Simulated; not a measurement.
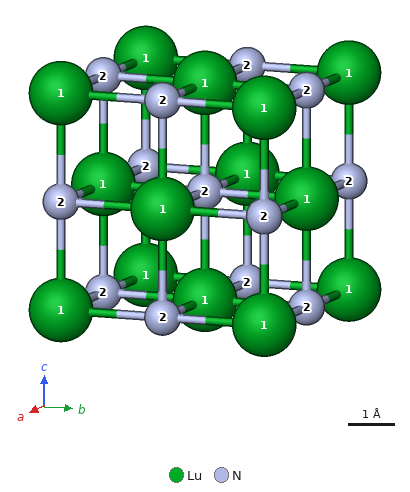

The structure as given in the input (ball-and-stick view of the cell 4 times as large as that of the calculation, set on its symmetry axes, seen slightly off an axis; atoms are numbered from 1 in the order of the input).

# Run report: LuN, field-gradient calculation

LuN (Fm-3m, 2 atoms in the cell), computed with DFT, PBEsol, PAW with the program's default frozen-core files, scalar-relativistic, no spin polarisation.

The structure derives from a Materials Project entry. Its volume is 1.06 times that of the source entry. It belongs to a series of runs on one base structure; here: volume scaled by 1.06, PAW files. Figures and captions count atoms from 1; the log counts them from 0 in places.

The input
```yaml
crystal:
  lattice:
    - [0.0, 2.4083011903, 2.4083011903]
    - [2.4083011903, 0.0, 2.4083011903]
    - [2.4083011903, 2.4083011903, 0.0]
  atoms:
    - { symbol: Lu, position: [0.0, 0.0, 0.0] }
    - { symbol: "N", position: [0.5, 0.5, 0.5] }
kpoints:
  mp_grid: { grid: [12, 12, 12] }
scf:
  occupations: { method: fermi_dirac, width: 0.05 }
hamiltonian:
  xc: pbesol
  pseudopotentials: { kind: paw }
output:
  forces: true
  stress: true
  eigenvalues: true
  efg: { contact_densities: true }
```

Machine: 1 thread of Arm Neoverse V1, 24 GiB of memory available, shared host.

Launch command:
```bash
dft run input.yaml --threads 1 --pin off --max-ram 2048MiB --backend cpu --events-out ev --progress --plain --runs-dir out
```

Log
```
Lu: output.efg is read without spin–orbit coupling, which moves field gradients at and beside such atoms by some per cent and up to a factor of two; PAW files take it under magnetization.noncollinear and magnetization.spin_orbit
Engine: dft, aarch64-unknown-linux-gnu
Pseudopotentials: kind: paw
Pseudopotential: Lu, paw, valence charge 25, recommended cutoff 420 eV (normal), Lu.paw
Pseudopotential: N, paw, valence charge 5, recommended cutoff 420 eV (normal), N.paw
Functional definition: PBEsol
  exchange = pbesol_x
  correlation = pbesol_c
Crystal: 2 atoms, lattice volume = 27.936 Å³
Basis set: ecut = 420 eV, 537 PW (Γ), exchange–correlation on 48×48×48 points (8 copies of the dense FFT grid, shifted against one another)
Bands: 19, of which v1, the nominal top of the filled ones, is band 15 counted from 1 (14 counted from 0)
Symmetry: 48 space group operations
Space group: Fm-3m (ITA 225), of the structure as read, at distance tolerance 3.0e-5 Å
k-points: 72 of 1728
Non-local potential: Lu, projectors of the file, l = 0: 3, l = 1: 2, l = 2: 2, l = 3: 3
Non-local potential: N, projectors of the file, l = 0: 2, l = 1: 2, l = 2: 1
PAW form: soft (Blöchl's): semilocal exchange-correlation on the pseudo side does not see the compensation charge
PAW frozen core: Lu, regenerated for the run's functional, and the local potential with it (the file was generated under x = pbe(κ = 0.804, μ = 0.2195149727645171), c = pbe(β = 0.06672455060314922))
PAW frozen core: N, regenerated for the run's functional, and the local potential with it (the file was generated under x = pbe(κ = 0.804, μ = 0.2195149727645171), c = pbe(β = 0.06672455060314922))
PAW one-centre angular grid: Lu, 590 points (default); XC on 64 Gauss nodes
PAW one-centre angular grid: N, 110 points (default); XC on 64 Gauss nodes
Initial density: superposition of atomic densities (neutral atoms: chi_scale 0, normalization atom), corrected by the library's trained network
Initial wavefunctions: pseudopotential atomic-orbital guess
Functional: x = pbesol(κ = 0.804, μ = 0.12345679012345678), c = pbesol(β = 0.046)
SCF iter   1: F=—  HF=-14993.769376 eV  |F-HF|=—  |Δ(HF+E_count)|=         —  Δρ=1.43e-2  dr2=6.54e-2  ethr=1.77e-3  ⟨swp⟩=5.2  Hψ=7750  notcnv=0
preconditioner: auto → Kerker (q_TF=auto, 2.761 Å⁻¹)  [metal: Δε(μ)=0.087 eV  Ē_g=14.188 eV  σ=0.050 eV  W_gap=0.37  n_scr=14 (ndim 8)  ℏωp=37.2 eV  f_vac=0.000  D(μ)=0.10/eV (n_scr^D=0)]
SCF iter   2: F=—  HF=-14993.752938 eV  |F-HF|=—  |Δ(HF+E_count)|=   1.64e-2  Δρ=1.84e-3  dr2=9.21e-4  ethr=2.18e-4  ⟨swp⟩=2.8  Hψ=3398  notcnv=0
SCF iter   3: F=—  HF=-14993.752988 eV  |F-HF|=—  |Δ(HF+E_count)|=   5.00e-5  Δρ=1.33e-3  dr2=2.86e-4  ethr=3.07e-6  ⟨swp⟩=2.3  Hψ=2473  notcnv=0
SCF iter   4: F=—  HF=-14993.752969 eV  |F-HF|=—  |Δ(HF+E_count)|=   1.96e-5  Δρ=7.10e-4  dr2=9.64e-5  ethr=9.52e-7  ⟨swp⟩=2.3  Hψ=2594  notcnv=0
SCF iter   5: F=—  HF=-14993.752934 eV  |F-HF|=—  |Δ(HF+E_count)|=   3.47e-5  Δρ=2.03e-4  dr2=1.32e-5  ethr=3.21e-7  ⟨swp⟩=2.1  Hψ=2190  notcnv=0
SCF iter   6: F=—  HF=-14993.752936 eV  |F-HF|=—  |Δ(HF+E_count)|=   2.02e-6  Δρ=1.24e-4  dr2=2.74e-6  ethr=4.40e-8  ⟨swp⟩=2.0  Hψ=2450  notcnv=0
SCF iter   7: F=—  HF=-14993.752936 eV  |F-HF|=—  |Δ(HF+E_count)|=   4.08e-8  Δρ=4.72e-5  dr2=3.86e-7  ethr=9.14e-9  ⟨swp⟩=2.1  Hψ=2138  notcnv=0
SCF iter   8: F=-14993.752936 eV  HF=-14993.752936 eV  |F-HF|=5.50e-9  |Δ(HF+E_count)|=   8.00e-8  Δρ=6.27e-6  dr2=6.70e-9  ethr=3.33e-10  ⟨swp⟩=7.9  Hψ=8283  notcnv=0
SCF 1 converged in 8 iterations: F = -14993.752936 eV  dr2 = 6.70e-9
  greatest PAW one-centre occupation: 0.998 electrons in one spin orbital (limit 2), on the Lu atom at site 0 (counted from 0), in its partial waves of l = 0
SCF converged after 8 iterations
Free energy (F): -14993.752936 eV
Harris-Foulkes:  -14993.752936 eV  (|F-HF|=5.50e-9)
Internal energy: -14993.752434 eV  (E = F + TS)
E sigma→0 (E₀):  -14993.752685 eV
Entropy (-TS):   -0.000502 eV (-0.251 meV/atom)
Fermi energy:    15.881085 eV
--- Per-component energies (eV) ---
  E_band       = 128.105586
  E_kinetic    = 549.707166
  E_local      = -6264.758942  (includes V_loc(G=0)·N_el)
  E_nonlocal   = 625.450823
  E_hartree    = 2610.900020
  E_xc         = -277.625003
  E_vxc        = -335.671470  (∫ρ·V_xc dr)
  E_paw        = -7376.693369  (= ΣΔE_a)
  E_vpaw       = 331.580185  (= ΣTr[D̂ρ^β])
  E_aug_tail   = 0.000177  (compensation charges beyond the density's cutoff)
  E_ewald      = -4861.953571
  E_core_change = 1.220266  (= ΣΔE_core)
  E_smearing   = -0.000502  (= −TS)
  E_closure    = -0.000000  (closes the sum)
  Σ components = -14993.752936   (vs F -14993.752936, Δ=0.00e0)
--- Forces (eV/Å), atoms counted from 1 ---
  atom   1  Lu    -0.00000000    -0.00000000    -0.00000000
  atom   2  N      0.00000000    -0.00000000     0.00000000
  max |Σ_I F_I| component: 9.60e-30 eV/Å
--- Stress (GPa, compression-positive) ---
      -11.507414      -0.000000       0.000000
        0.000000     -11.507414      -0.000000
       -0.000000       0.000000     -11.507414
  P = ⅓ Tr σ = -11.5074 GPa (-115.074 kbar)
--- PAW observables at the nuclei: V_zz in 10²¹ V/m², potentials from the cell's mean, atoms counted from 1 ---
  atom   1  Lu V_zz =    +0.000000   η = 0.0000   by run symmetry: forbidden
            electrostatic potential = -13873.153561 V   contact ρ = 6956003.716394 e/Å³
  atom   2  N  V_zz =    -0.000000   η = 0.0000   by run symmetry: forbidden
            electrostatic potential = -523.402299 V   contact ρ = 1405.109003 e/Å³
--- Band table (eV; the first three rows and the last of 72) ---
  k-point 0: bands = ["-38.7419", "-9.2187", "-9.2187", "-9.2187", "2.0890", "12.2559", "12.2559", "12.2559", "12.4114", "12.5758", "12.5758", "12.5758", "15.9147", "15.9147", "15.9147", "18.9132", "19.0239", "19.0239", "19.0239"]
  k-point 1: bands = ["-38.7392", "-9.2736", "-9.2232", "-9.2232", "2.2089", "12.2309", "12.2635", "12.2635", "12.4155", "12.5682", "12.5682", "12.5761", "15.3480", "15.6453", "15.6453", "19.0224", "19.2195", "19.2195", "19.5086"]
  k-point 2: bands = ["-38.7319", "-9.4196", "-9.2355", "-9.2355", "2.5397", "12.1432", "12.2876", "12.2876", "12.4271", "12.5487", "12.5487", "12.5768", "14.2860", "15.0440", "15.0440", "19.1442", "19.7426", "19.7426", "20.6258"]
  k-point 71: bands = ["-38.6889", "-9.6432", "-9.6432", "-9.4879", "3.3962", "12.1895", "12.4376", "12.4376", "12.5180", "12.5180", "12.5326", "12.5694", "13.4741", "13.6459", "13.6459", "19.9924", "19.9924", "23.6841", "24.3904"]
```

Results in brief

```json
{"quantity": "outcome", "value": "converged"}
{"quantity": "space group (tolerance 0.01 Å)", "value": "Fm-3m (225)"}
{"quantity": "electrons treated", "value": "30"}
{"quantity": "free energy", "value": "−14993.7529 eV"}
{"quantity": "Fermi energy", "value": "15.881 eV"}
{"quantity": "pressure", "value": "−11.51 GPa"}
{"quantity": "field gradient V_zz (10²¹ V/m²)", "value": "zero at all sites"}
{"quantity": "largest force (length of the vector)", "value": "under 0.001 eV/Å"}
{"quantity": "wall time", "value": "4.4 s"}
{"quantity": "peak memory", "value": "0.38 GiB"}
```

Remarks

The program warns: the field gradients leave out spin–orbit coupling. The cell is under a tension of 11.5 GPa at this level, so it is not at its equilibrium volume.
